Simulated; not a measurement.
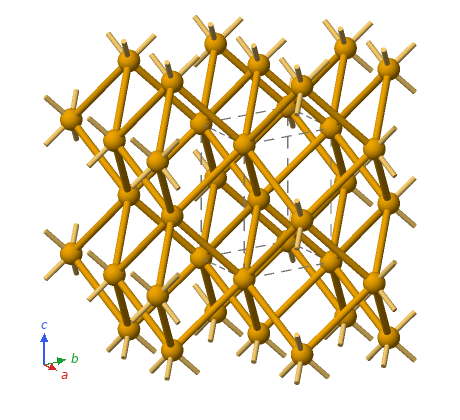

The net above was derived from one of the structures below (computed or model cells, partly hypothetical) by pruning terminal atoms and folding two-connected atoms into edges (only the bonds listed count; of a layer or chain structure one layer or chain is shown).

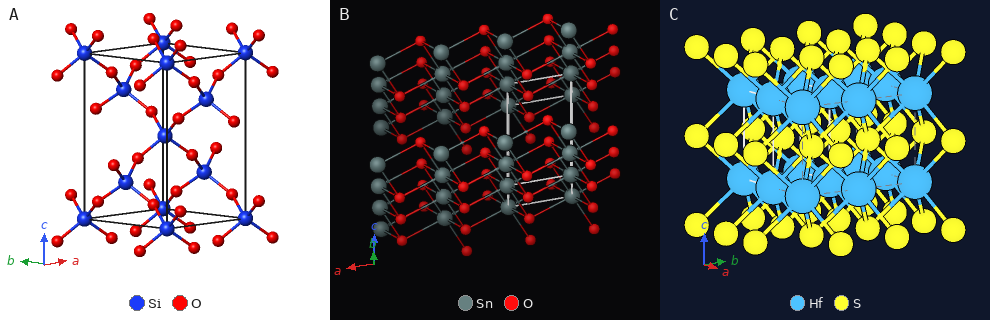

A: SiO2 (bonds: O–Si below 1.8 Å)
B: SnO2 (bonds: O–Sn below 2.4 Å)
C: HfS (bonds: Hf–S below 2.9 Å)
All are geometries used in or obtained from electronic-structure calculations.

Question: Which structure gives this net?

Answer: C, HfS: a uninodal 6-connected, three-periodic net; Hf and S are 6-connected nodes. It is the acs net, known from WC. The others give a uninodal 4-connected, three-periodic net (A) and a binodal (3,6)-connected, two-periodic (layers) net (B).

Run times: 3 timed runs behind this (inputs of 2 to 6 atoms) took 16 to 62 s of wall time each, on one thread of Arm Neoverse V1 (where recorded). Some hosts were shared with other jobs. The program was a development build.
